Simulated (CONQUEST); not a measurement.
**GaP: 7 runs along one coordinate**

System: GaP (F-43m, 4 atoms in the cell).
Method: Kohn-Sham DFT of a periodic cell, PBEsol, PseudoDojo NC PBEsol, no spin polarisation (CONQUEST 1.3).

The 7 runs differ only in the geometry, by an even scaling of the cell at fixed fractional positions. The structure derives from an entry of the Crystallography Open Database.

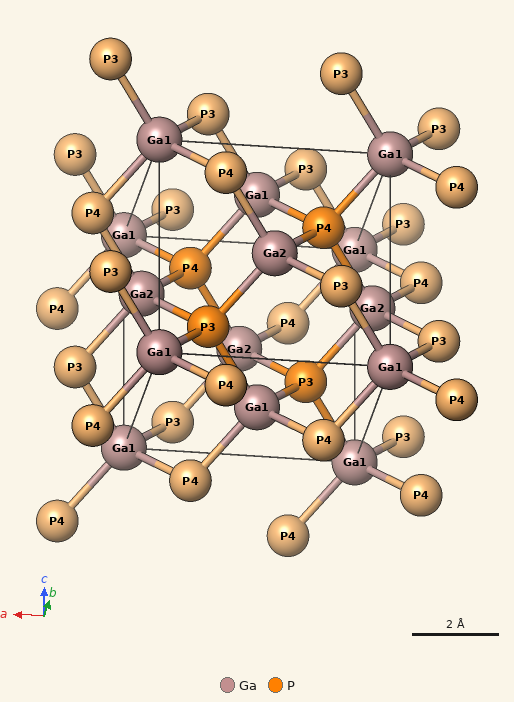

Figure 1. The structure of run 4 (ball-and-stick view of the cell 2 times as large as that of the calculation, set on its symmetry axes, seen at an oblique angle; neighbours outside the cell are drawn fainter; atoms are numbered from 1 in the order of the input).

**Input of run 4**
```
IO.Title GaP
IO.Coordinates coords.dat
IO.FractionalAtomicCoords T
IO.Iprint 2
IO.Iprint_init 1
General.NumberOfSpecies 2
General.PseudopotentialType hamann
AtomMove.TypeOfRun static
AtomMove.FullStress T
Grid.PointsAlongX 36
Grid.PointsAlongY 36
Grid.PointsAlongZ 60
DM.SolutionMethod diagon
Diag.MPMesh T
Diag.GammaCentred T
Diag.MPMeshX 7
Diag.MPMeshY 7
Diag.MPMeshZ 5
Diag.kT 0.00183747
minE.SCTolerance 1e-6
SC.MaxIters 100
IO.AtomChargeOutput T
%block ChemicalSpeciesLabel
1 69.720 Ga
2 30.970 P
%endblock
```

Command:
```bash
OMP_NUM_THREADS=1 Conquest
```

Lattice vectors (Å) and fractional positions of run 4:
```
   3.854086    0.000000    0.000000
   0.000000    3.854086    0.000000
   0.000000    0.000000    5.450500
Ga  0.000000  0.000000  0.000000
Ga  0.500000  0.500000  0.500000
P   0.000000  0.500000  0.250000
P   0.500000  0.000000  0.750000
```

Run 2 has the same physical settings and fractional positions; its lattice vectors (Å) are:
```
   3.801997    0.000000    0.000000
   0.000000    3.801997    0.000000
   0.000000    0.000000    5.376836
```

**Results, with one run withheld**

| run | volume per atom (Å³) | free energy per atom, from the lowest run given (meV) | pressure (GPa) | gap on the mesh (eV) |
| --- | --- | --- | --- | --- |
| 1 | 19.026 | 24.96 | 6.48 | 1.31 |
| 2 | 19.431 | ? | ? | ? |
| 3 | 19.836 | 3.47 | 2.23 | 1.39 |
| 4 | 20.240 | 0.00 | 0.44 | 1.42 |
| 5 | 20.645 | 1.14 | −1.32 | 1.46 |
| 6 | 21.050 | 6.52 | −2.75 | 1.49 |
| 7 | 21.455 | 15.17 | −4.07 | 1.32 |

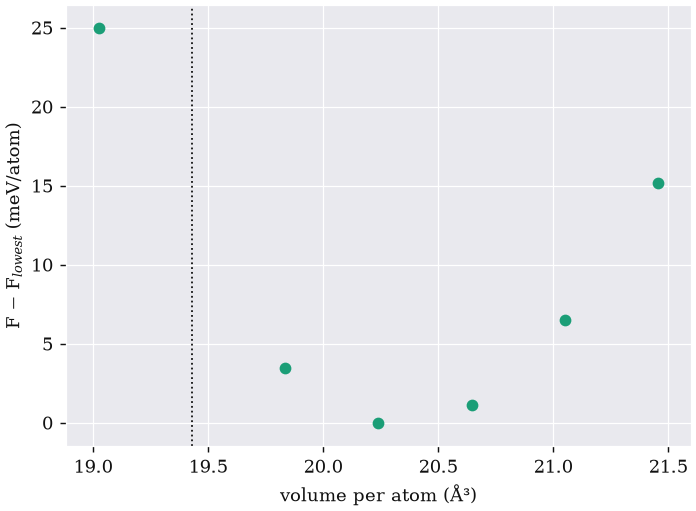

Figure 2. Free energy per atom of the runs given; the dotted line marks run 2.

Fit the runs given and predict run 2.

A cubic polynomial in V^(−2/3) (the Birch–Murnaghan form), fitted to the 6 runs given, misses them by at most 0.14 meV per atom. With x = V^(−2/3) − 0.13416 Å⁻², it reads F = −0.023336 − 91.855 x + 6.8144e+05 x² − 1.0663e+06 x³ (meV per atom). At run 2 it gives 11.52 meV per atom, and the run itself gives 11.58. The slope of the fit gives a pressure −dF/dV of 4.24 GPa there, and the run prints 4.20 GPa. The fit has its minimum at 20.335 Å³ per atom, where V d²F/dV² gives 86 GPa: the bulk modulus at this level, since symmetry fixes the shape and the positions. The gap on the mesh lies between 1.31 eV (run 1) and 1.49 eV (run 6); run 2 has 1.35 eV. These are gaps of this functional on this mesh, which can miss the band edges; they aren't the measured gap.

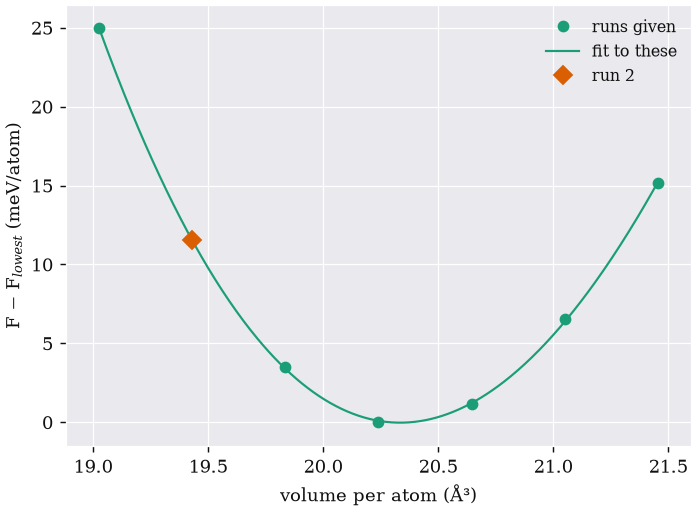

Figure 3. The fit and the withheld run.

**Some lines of the output (run 2)**
```
[...]
    Job title: GaP
      Using Fermi-Dirac smearing
          DFT Total Energy                 :      -166.546171370267132 Ha
          DFT Total Energy                 :      -166.569737539061606 Ha
          DFT Total Energy                 :      -166.569969455611471 Ha
          Free Energy (E-TS)               :      -166.569990793563051 Ha
          DFT Total Energy                 :      -166.569989318105513 Ha
          Free Energy (E-TS)               :      -166.569989786192394 Ha
          DFT Total Energy                 :      -166.569989703781516 Ha
          Free Energy (E-TS)               :      -166.569989746181705 Ha
          DFT Total Energy                 :      -166.569989713595334 Ha
      | Free Energy as E-TS      =      -166.569989746181705 Ha
      |* DFT total energy        =      -166.569989713595334 Ha
    force: Average pressure:      4.19568783 GPa
```

Notes: With a small basis of atomic orbitals these values can differ much from converged plane-wave results.

Time and hardware: 7 timed runs behind this (PBEsol equation of state) needed 78 to 87 s of wall time each (median 81 s), on one thread of Intel Xeon Platinum 8259CL (Skylake/Cascade Lake). The hosts were shared, so the times are rough.
